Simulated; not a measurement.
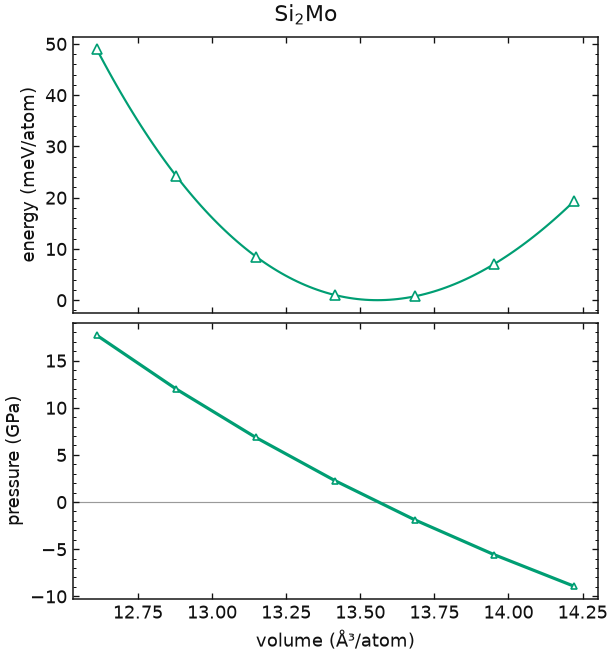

The picture above shows the energy and pressure against volume for Si₂Mo, space group I4/mmm (No. 139).

Cell as given: a = 4.535 Å, b = 4.535 Å, c = 4.535 Å, α = 138.68°, β = 138.68°, γ = 59.86°; 3 atoms.

How it was computed, with an electronic-structure code: plane-wave DFT, no spin polarisation; energies at scaled volumes of the given cell, shape and fractions fixed, counted from the fit's minimum, third-order Birch-Murnaghan fit. Level: PBE.

```
       setting        value
        k mesh     12×12×12
   occupations  Fermi–Dirac
smearing width      0.05 eV
    potentials   built-in PAW
   wave cutoff       420 eV
density cutoff      1680 eV
```

The numbers behind the figure:

```json
{"volume (Å³/atom)": "12.61", "energy (meV/atom)": "48.93", "pressure (GPa)": "17.68"}
{"volume (Å³/atom)": "12.88", "energy (meV/atom)": "24.19", "pressure (GPa)": "11.97"}
{"volume (Å³/atom)": "13.15", "energy (meV/atom)": "8.51", "pressure (GPa)": "6.84"}
{"volume (Å³/atom)": "13.42", "energy (meV/atom)": "0.98", "pressure (GPa)": "2.24"}
{"volume (Å³/atom)": "13.68", "energy (meV/atom)": "0.75", "pressure (GPa)": "-1.90"}
{"volume (Å³/atom)": "13.95", "energy (meV/atom)": "7.09", "pressure (GPa)": "-5.60"}
{"volume (Å³/atom)": "14.22", "energy (meV/atom)": "19.31", "pressure (GPa)": "-8.93"}
```

Caveats: shape and atomic fractions are frozen while scaling, which makes layered, chain and framework solids too stiff.

The PBE equation of state behind this (3 atoms in its input) needed 22 s of wall time on 2 threads of Arm Neoverse V1. The host was shared with other jobs. The program was a development build.
